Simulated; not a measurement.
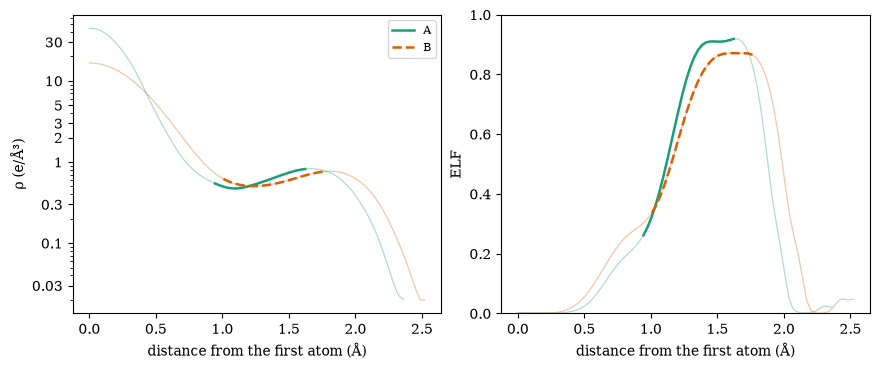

Figure 1: ZnSnP2. Valence pseudo-density and ELF along straight lines between neighbouring atoms. Thin, pale parts lie inside the atomic spheres.

Space group I-42d; a cell that goes back to a database of computed crystals (as listed there, or changed since), not necessarily the ambient phase.

Computed with an electronic-structure code, DFT PBEsol, scalar-relativistic, plane waves, PAW.

In a PAW calculation such maps are meaningful between the atoms, not at the nuclei.

**Which curve belongs to which contact (Sn–P and Zn–P)? The first atom named is at distance zero.**

Curve A: Zn–P (2.36 Å): ρ is about 0.49 e/Å³ halfway; the ELF peaks at about 0.90 in the valence shell of P, 0.7 Å from its nucleus, and is about 0.65 at the midpoint. Curve B: Sn–P (2.52 Å): ρ at the midpoint is about 0.51 e/Å³; the ELF peaks at about 0.85 in the valence shell of P, 0.9 Å from its nucleus, and is about 0.65 at the midpoint.

Time and hardware: a run of the PBEsol cell relaxation behind this (8 atoms in its input) took 28 s of wall time on 4 threads of Intel Xeon 6975P-C (Granite Rapids), with a peak memory of 0.8 GiB. The host was shared, so the time is rough. The program was a development build.
